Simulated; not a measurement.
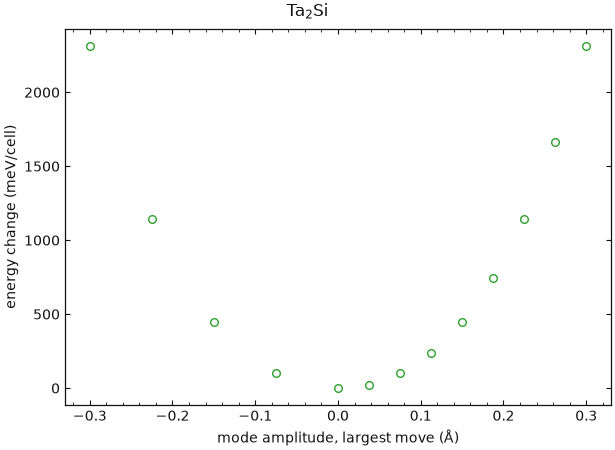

The plot gives the computed energy change against mode amplitude for Ta₂Si, space group I4/mcm (No. 140).

Structure:
```yaml
crystal:
  lattice:
    - [-3.06838, 3.06838, 2.51990]
    - [3.06838, -3.06838, 2.51990]
    - [3.06838, 3.06838, -2.51990]
  atoms:
    - { symbol: Ta, position: [0.66307, 0.83693, 0.50000] }
    - { symbol: Ta, position: [0.83693, 0.33693, 0.17387] }
    - { symbol: Ta, position: [0.33693, 0.16307, 0.50000] }
    - { symbol: Ta, position: [0.16307, 0.66307, 0.82613] }
    - { symbol: Si, position: [0.25000, 0.25000, 0.00000] }
    - { symbol: Si, position: [0.75000, 0.75000, 0.00000] }
```

Displacement pattern for amplitude 1 (x, y, z for each atom, in the order of the cell):
| atom | x | y | z |
| --- | --- | --- | --- |
| Ta1 | 0.71 | 0.71 | 0.00 |
| Ta2 | −0.71 | 0.71 | 0.00 |
| Ta3 | −0.71 | −0.71 | 0.00 |
| Ta4 | 0.71 | −0.71 | 0.00 |
| Si5 | 0.00 | 0.00 | 0.81 |
| Si6 | 0.00 | 0.00 | −0.81 |

Calculation: a normal mode of the cell frozen into a crystal at growing amplitude, by plane-wave density functional theory with PAW datasets, free energies less that of the undisturbed cell, pressure positive in compression; scalar-relativistic. Level: PBEsol, no spin polarisation.

wave cutoff 420 eV; k mesh 12×12×12; occupations Gaussian; smearing width 0.15 eV; k shift (0, 0, 0) (mesh steps); start relaxed.

The points at mode amplitude −0.225, −0.075, 0.15 and 0.3 follow from computed ones by symmetry.

From this curve and the settings, what does the calculation give for the force along the mode and pressure at the same points?

The force along the mode falls from 19.2 eV/Å at mode amplitude −0.3000 Å to −19.2 eV/Å at 0.3000 Å, and changes sign near 0.000 Å. The pressure goes from 10.6 GPa at mode amplitude −0.3000 Å to 10.6 GPa at 0.3000 Å, not monotonically, with a low of 0.0 GPa at 0.0000 Å.

```tsv
mode amplitude, largest move (Å)	force along the mode (eV/Å)	pressure (GPa)
-0.3000	19.2	10.6
-0.2250	12.2	5.7
-0.1500	6.7	2.4
-0.0750	2.8	0.6
0.0000	0.0	0.0
0.0375	-1.3	0.1
0.0750	-2.8	0.6
0.1125	-4.6	1.3
0.1500	-6.7	2.4
0.1875	-9.3	3.8
0.2250	-12.2	5.7
0.2625	-15.5	7.9
0.3000	-19.2	10.6
```

Time and hardware: 9 of the runs behind this (PBEsol single point; inputs of 6 atoms) took 4.5 to 9 s of wall time each (median 6.5 s), on 2 threads of AMD EPYC 9R45 (Zen 5). Launch command: `dft run input.yaml --threads 2 --pin off --max-ram 5120MiB --backend cpu --events-out ev --progress --plain --runs-dir out`. The hosts were shared, and the program was a development build.
